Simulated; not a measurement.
## Geometry relaxation, with input and output: MgO

The run: geometry relaxation of MgO (P6₃mc, 4 atoms in the cell). Method and program: DFT PBE, scalar-relativistic, plane waves, PAW, no spin polarisation.

The structure was made by swapping elements on the sites of another compound; it need not be a known phase. It belongs to a series of runs on one base structure; here: Be -> Mg on all its sites, cell and atoms relaxed.

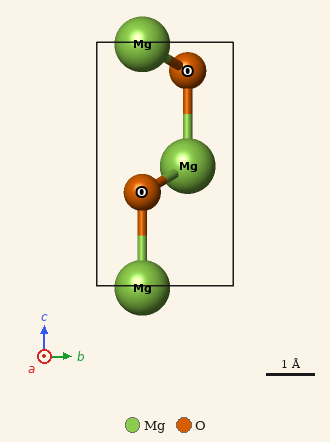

Figure 1. The structure as given in the input (ball-and-stick view of the cell of the calculation, along the a axis). Near neighbours in the crystal (not all of them lie inside the picture): Mg has 4 O at 1.99 to 2.01 Å; O has 4 Mg at 1.99 to 2.01 Å.

**Results in brief**

```tsv
quantity	value
outcome	converged
space group (tolerance 0.01 Å)	P6₃mc (186)
electrons treated	32
free energy	−4988.0079 eV
Fermi energy	6.387 eV
gap on the k-point mesh	3.42 eV
pressure	0.04 GPa
final volume	48.72 Å³
largest force (length of the vector) at the end	0.002 eV/Å
final cell	a = 3.313 Å, b = 3.313 Å, c = 5.126 Å, α = 90.00°, β = 90.00°, γ = 120.00°
hardware	1 thread of Arm Neoverse V1, 24 GiB of memory available, shared host
wall time	17 s
peak memory	0.36 GiB
```

**Input file**
```yaml
crystal:
  lattice:
    - [3.3127795703, 0.0, 0.0]
    - [-1.6563897851, 2.868951265, 0.0]
    - [0.0, 0.0, 5.1262305099]
  atoms:
    - { symbol: Mg, position: [0.3333333333, 0.6666666667, 0.4917356795] }
    - { symbol: Mg, position: [0.6666666667, 0.3333333333, -0.0082643205] }
    - { symbol: O, position: [0.3333333333, 0.6666666667, 0.8832643205] }
    - { symbol: O, position: [0.6666666667, 0.3333333333, 0.3832643205] }
basis:
  ecutwfc: 420
kpoints:
  mp_grid: { grid: [12, 12, 6] }
hamiltonian:
  xc: pbe
scf:
  occupations: { method: gaussian, width: 0.02 }
output:
  forces: true
  stress: true
  eigenvalues: true
  write_density: true
  write_potential: true
  elf: true
  volumetric_format: npy
relax:
  adjacent_minimum: "off"
  f_tol: 0.01
  max_steps: 60
  cell: { stress_tol: 0.1 }
```

Command:
```bash
dft run input.yaml --threads 1 --pin off --max-ram 2560MiB --backend cpu --events-out ev --progress --plain --runs-dir out
```

**What the program printed**
```
Engine: dft, aarch64-unknown-linux-gnu
Pseudopotentials: kind: paw
Pseudopotential: Mg, paw, valence charge 10, recommended cutoff 420 eV (normal), Mg.paw
Pseudopotential: O, paw, valence charge 6, recommended cutoff 420 eV (normal), O.paw
Functional definition: PBE
  parameter kappa = 0.804
  parameter beta = 0.06672455060314922
  exchange = pbe_x(kappa = kappa, mu = beta*pi^2/3)
  correlation = pbe_c(beta = beta)
Crystal: 4 atoms, lattice volume = 48.721 Å³
Basis set: ecut = 420 eV, 953 PW (Γ), exchange–correlation on 48×48×72 points (8 copies of the dense FFT grid, shifted against one another)
Bands: 20, of which v1, the nominal top of the filled ones, is band 16 counted from 1 (15 counted from 0)
Symmetry: 12 space group operations
Space group: P63mc (ITA 186), of the structure as read, at distance tolerance 3.7e-5 Å
k-points: 76 of 864 (time reversal used)
Non-local potential: Mg, projectors of the file, l = 0: 3, l = 1: 2, l = 2: 1
Non-local potential: O, projectors of the file, l = 0: 2, l = 1: 2, l = 2: 1
PAW form: soft (Blöchl's): semilocal exchange-correlation on the pseudo side does not see the compensation charge
PAW one-centre angular grid: Mg, 110 points (default); XC on 64 Gauss nodes
PAW one-centre angular grid: O, 110 points (default); XC on 64 Gauss nodes
Initial density: superposition of atomic densities (neutral atoms: chi_scale 0, normalization atom), corrected by the library's trained network
Initial wavefunctions: pseudopotential atomic-orbital guess
Functional: x = pbe(κ = 0.804, μ = 0.2195149727645171), c = pbe(β = 0.06672455060314922)
SCF iter   1: F=—  HF=-4988.007963 eV  |F-HF|=—  |Δ(HF+E_count)|=         —  Δρ=1.30e-3  dr2=6.55e-4  ethr=1.77e-3  ⟨swp⟩=6.2  Hψ=7166  notcnv=0
preconditioner: auto → Resta (q_TF=auto, 2.544 Å⁻¹)  ε∞=3.3  [insulator: Δε(μ)=3.406 eV  Ē_g=13.925 eV  σ=0.020 eV  W_gap=1.00  n_scr=22 (ndim 8)  ℏωp=21.3 eV  f_vac=0.037  D(μ)=0.00/eV (n_scr^D=0)  ε∞_Penn≈3.3]
SCF iter   2: F=—  HF=-4988.007669 eV  |F-HF|=—  |Δ(HF+E_count)|=   2.93e-4  Δρ=4.74e-4  dr2=4.67e-5  ethr=2.05e-6  ⟨swp⟩=2.1  Hψ=3515  notcnv=0
SCF iter   3: F=—  HF=-4988.007862 eV  |F-HF|=—  |Δ(HF+E_count)|=   1.93e-4  Δρ=2.60e-4  dr2=2.21e-5  ethr=1.46e-7  ⟨swp⟩=2.0  Hψ=2595  notcnv=0
SCF iter   4: F=—  HF=-4988.007883 eV  |F-HF|=—  |Δ(HF+E_count)|=   2.06e-5  Δρ=6.88e-5  dr2=1.28e-6  ethr=6.89e-8  ⟨swp⟩=2.0  Hψ=2850  notcnv=0
SCF iter   5: F=—  HF=-4988.007884 eV  |F-HF|=—  |Δ(HF+E_count)|=   7.71e-7  Δρ=3.48e-5  dr2=5.42e-7  ethr=4.01e-9  ⟨swp⟩=2.0  Hψ=2668  notcnv=0
SCF iter   6: F=-4988.007884 eV  HF=-4988.007884 eV  |F-HF|=4.93e-9  |Δ(HF+E_count)|=   1.14e-7  Δρ=3.32e-6  dr2=5.39e-9  ethr=3.13e-10  ⟨swp⟩=6.3  Hψ=9840  notcnv=0
SCF 1 converged in 6 iterations: F = -4988.007884 eV  dr2 = 5.39e-9
  greatest PAW one-centre occupation: 1.000 electrons in one spin orbital (limit 2), on the Mg atom at site 1 (counted from 0), in its partial waves of l = 0
relax step   1: F+E_penalty+E_count = -4988.00788389 eV  Δ(F+E_penalty+E_count) = +0.000e0 eV  max|allowed force component| = 1.691e-3 eV/Å  Δτ_max = 0.0000 Å  P = +0.038 GPa  Ω = 48.721 Å³  (6 SCF iters, dr2 threshold 1.00e-7 eV, accepted)
Initial density: handed on by an earlier stage of this run
Initial wavefunctions: pseudopotential atomic-orbital guess (no wavefunctions were taken with the density)
iter 1 solved again at ethr=1.01e-7 eV; its pass at ethr=3.10e-3 eV (dr2=3.22e-5 eV) is discarded
SCF iter   1: F=—  HF=-4988.007675 eV  |F-HF|=—  |Δ(HF+E_count)|=         —  Δρ=8.81e-6  dr2=1.40e-8  ethr=1.01e-7  ⟨swp⟩=4.3  Hψ=11622  notcnv=0
preconditioner: auto → Resta (q_TF=auto, 2.544 Å⁻¹)  ε∞=3.3  [insulator: Δε(μ)=3.418 eV  Ē_g=13.932 eV  σ=0.020 eV  W_gap=1.00  n_scr=22 (ndim 8)  ℏωp=21.3 eV  f_vac=0.038  D(μ)=0.00/eV (n_scr^D=0)  ε∞_Penn≈3.3]
SCF iter   2: F=—  HF=-4988.007884 eV  |F-HF|=—  |Δ(HF+E_count)|=   2.09e-4  Δρ=5.22e-6  dr2=9.20e-9  ethr=4.39e-11  ⟨swp⟩=3.0  Hψ=3773  notcnv=0
SCF iter   3: F=—  HF=-4988.007884 eV  |F-HF|=—  |Δ(HF+E_count)|=   1.53e-9  Δρ=3.20e-6  dr2=3.15e-9  ethr=2.88e-11  ⟨swp⟩=1.8  Hψ=1901  notcnv=0
SCF iter   4: F=—  HF=-4988.007884 eV  |F-HF|=—  |Δ(HF+E_count)|=   3.33e-9  Δρ=7.06e-7  dr2=2.47e-10  ethr=9.85e-12  ⟨swp⟩=2.6  Hψ=2682  notcnv=0
SCF iter   5: F=—  HF=-4988.007884 eV  |F-HF|=—  |Δ(HF+E_count)|=  1.12e-10  Δρ=1.08e-6  dr2=1.78e-10  ethr=1.00e-12  ⟨swp⟩=6.0  Hψ=7295  notcnv=0
SCF iter   6: F=-4988.007884 eV  HF=-4988.007884 eV  |F-HF|=6.55e-11  |Δ(HF+E_count)|=  2.56e-10  Δρ=5.31e-7  dr2=4.47e-11  ethr=1.00e-12  ⟨swp⟩=5.4  Hψ=6593  notcnv=0
SCF 2 converged in 6 iterations: F = -4988.007884 eV  dr2 = 4.47e-11
  greatest PAW one-centre occupation: 1.000 electrons in one spin orbital (limit 2), on the Mg atom at site 0 (counted from 0), in its partial waves of l = 0
relax step   2: F+E_penalty+E_count = -4988.00788389 eV  Δ(F+E_penalty+E_count) = -6.694e-10 eV  max|allowed force component| = 1.711e-3 eV/Å  Δτ_max = 0.0000 Å  P = +0.039 GPa  Ω = 48.721 Å³  stress off target by 8.52e-2 GPa  SCF on the basis re-selected at this cell (its energy is not comparable with the rows above)  (6 SCF iters)
```

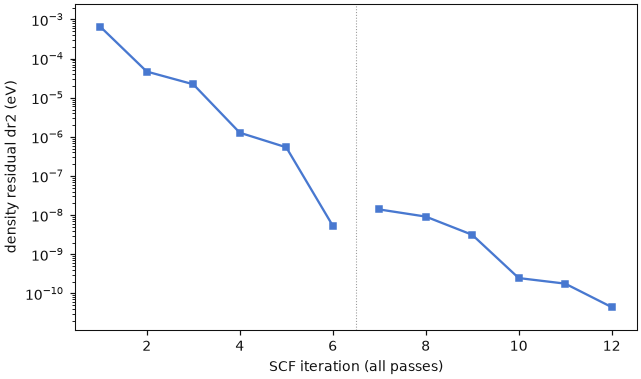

Figure 2. Convergence of the self-consistent field: density residual dr2 against the SCF iteration. The dotted lines part the SCF passes of the relaxation: geometry steps, rejected trials and re-solves on a re-selected basis. The passes take 6 and 6 iterations.

```
basis re-selected at this cell: Δ(F+E_penalty+E_count) = -6.694e-10 eV, ΔP = +0.000 GPa vs the last step (what re-selecting the basis moved, of the pressure what is left beyond the Pulay correction that the steps carried, after the strain that the cell walked since its last selection, with what the two solves' SCF thresholds leave and, on support functions, any second-order correction that the steps lacked; it is no measure of the basis error at this ecutwfc). This SCF's stress stands 8.52e-2 GPa from its target on what of the cell is left free (relax.cell.stress_tol is 1.00e-1 GPa) and its largest allowed force component is 1.71e-3 eV/Å (relax.f_tol is 1.00e-2 eV/Å): within both
SCF converged after 6 iterations
Free energy (F): -4988.007884 eV
Harris-Foulkes:  -4988.007884 eV  (|F-HF|=6.55e-11)
Internal energy: -4988.007884 eV  (E = F + TS)
E sigma→0 (E₀):  -4988.007884 eV
Fermi energy:    6.386896 eV
--- Per-component energies (eV) ---
  E_band       = -679.132250
  E_kinetic    = 507.272707
  E_local      = -3767.230623  (includes V_loc(G=0)·N_el)
  E_nonlocal   = 285.996395
  E_hartree    = 1343.392662
  E_xc         = -208.737576
  E_vxc        = -267.257528  (∫ρ·V_xc dr)
  E_paw        = -899.877261  (= ΣΔE_a)
  E_vpaw       = -124.703549  (= ΣTr[D̂ρ^β])
  E_aug_tail   = 0.004961  (compensation charges beyond the density's cutoff)
  E_ewald      = -2248.829149
  E_smearing   = -0.000000  (= −TS)
  E_closure    = -0.000000  (closes the sum)
  Σ components = -4988.007884   (vs F -4988.007884, Δ=0.00e0)
--- Forces (eV/Å), atoms counted from 1 ---
  atom   1  Mg     0.00000000    -0.00000000     0.00170940
  atom   2  Mg    -0.00000000     0.00000000     0.00170940
  atom   3  O     -0.00000000    -0.00000000    -0.00171260
  atom   4  O      0.00000000     0.00000000    -0.00171260
  max |Σ_I F_I| component: 6.39e-6 eV/Å
--- Stress (GPa, compression-positive) ---
        0.085215      -0.000000       0.000000
       -0.000000       0.085215       0.000000
        0.000000       0.000000      -0.054900
  P = ⅓ Tr σ = 0.0385 GPa (0.385 kbar)
--- Band table (eV; the first three rows and the last of 76) ---
  k-point 0: bands = ["-67.1873", "-67.1839", "-33.9803", "-33.9393", "-33.9342", "-33.9342", "-33.9274", "-33.9274", "-11.3843", "-10.6517", "1.5660", "4.0927", "4.0927", "4.3793", "4.3793", "4.6780", "8.0958", "13.0547", "14.7058", "18.8840"]
  k-point 1: bands = ["-67.1871", "-67.1842", "-33.9776", "-33.9421", "-33.9337", "-33.9337", "-33.9278", "-33.9278", "-11.3380", "-10.7039", "1.7089", "4.1113", "4.1113", "4.3076", "4.3593", "4.3593", "8.5200", "12.5498", "15.2340", "18.9009"]
  k-point 2: bands = ["-67.1865", "-67.1848", "-33.9702", "-33.9497", "-33.9325", "-33.9325", "-33.9291", "-33.9291", "-11.2097", "-10.8439", "2.1214", "3.5427", "4.1625", "4.1625", "4.3052", "4.3052", "9.4523", "11.5991", "16.2834", "18.9744"]
  k-point 75: bands = ["-67.1840", "-67.1840", "-33.9680", "-33.9680", "-33.9447", "-33.9447", "-33.9403", "-33.9403", "-10.5867", "-10.5867", "2.2485", "2.2485", "2.7349", "2.7349", "4.3375", "4.3375", "13.1359", "13.1359", "14.4866", "14.4866"]
--- Relaxed structure (1 steps of the walk, 1 accepted, 1 SCFs on fresh bases) ---
  F+E_penalty+E_count = -4988.00788389 eV   max|allowed force component| = 1.711e-3 eV/Å   (the final SCF, on the basis selected at the relaxed cell)
  cell:  # Å, volume = 48.7207 Å³
    - [3.312779570289668, -2.886752731648479e-11, 0.0]
    - [-1.656389785119834, 2.868951265023382, 0.0]
    - [0.0, 0.0, 5.1262305099]
  atoms:
    - { symbol: Mg, position: [0.3333333333333333, 0.6666666666666666, 0.49173567949999997] }
    - { symbol: Mg, position: [0.6666666666666666, 0.3333333333333333, -0.0082643205] }
    - { symbol: O, position: [0.3333333333333333, 0.6666666666666666, 0.8832643204999999] }
    - { symbol: O, position: [0.6666666666666666, 0.3333333333333333, 0.3832643205] }
```

**Trajectory as extended XYZ (Å, eV, eV/Å), 2 frames, from step=1 to step=2**
```
4
Lattice="3.3128 0.0000 0.0000 -1.6564 2.8690 0.0000 0.0000 0.0000 5.1262" Properties=species:S:1:pos:R:3:forces:R:3 step=1 energy=-4988.00788 pressure_GPa=0.04
Mg    0.0000    1.9126    2.5208    0.0000   0.0000   0.0017
Mg    1.6564    0.9563   -0.0424    0.0000   0.0000   0.0017
O     0.0000    1.9126    4.5278    0.0000   0.0000  -0.0017
O     1.6564    0.9563    1.9647    0.0000   0.0000  -0.0017
4
Lattice="3.3128 0.0000 0.0000 -1.6564 2.8690 0.0000 0.0000 0.0000 5.1262" Properties=species:S:1:pos:R:3:forces:R:3 step=2 energy=-4988.00788 pressure_GPa=0.04
Mg    0.0000    1.9126    2.5208    0.0000   0.0000   0.0017
Mg    1.6564    0.9563   -0.0424    0.0000   0.0000   0.0017
O     0.0000    1.9126    4.5278    0.0000   0.0000  -0.0017
O     1.6564    0.9563    1.9647    0.0000   0.0000  -0.0017
```

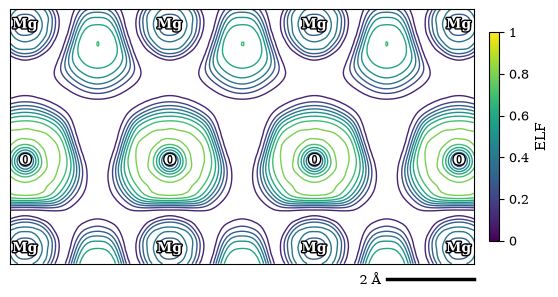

Figure 3. Electron localisation function on the (010) plane of the conventional cell. Atoms in the plane: Mg and O. Mg–O (2.01 Å): the ELF is about 0.35 at the midpoint. In a PAW calculation such maps are meaningful between the atoms, not at the nuclei.

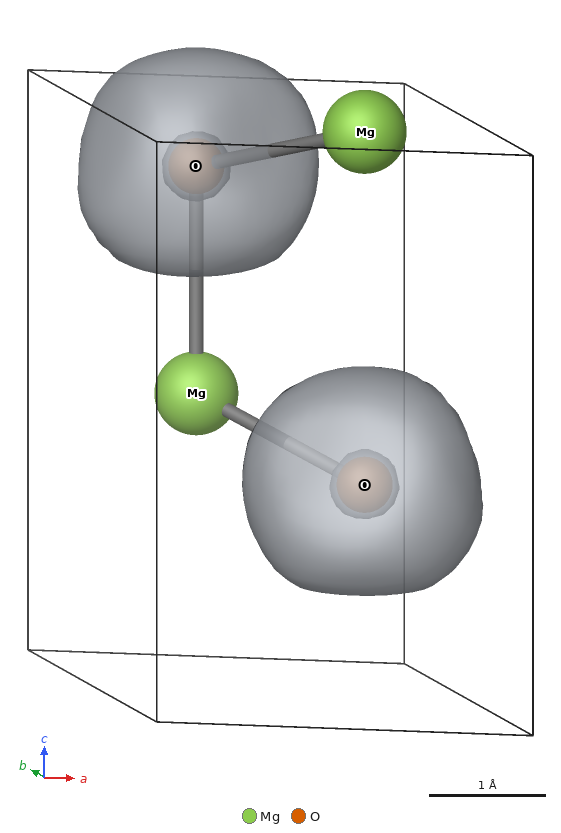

Figure 4. Isosurface of the electron localisation function at 0.6 (grey), seen slightly off an axis. Only the valence region is drawn (cores and ρ < 0.01 e/Å³ removed). Sticks mark near contacts. The outline is the cell set on symmetry axes. Values along some short contacts: Mg–O (1.99 Å): the ELF is about 0.35 at the midpoint.
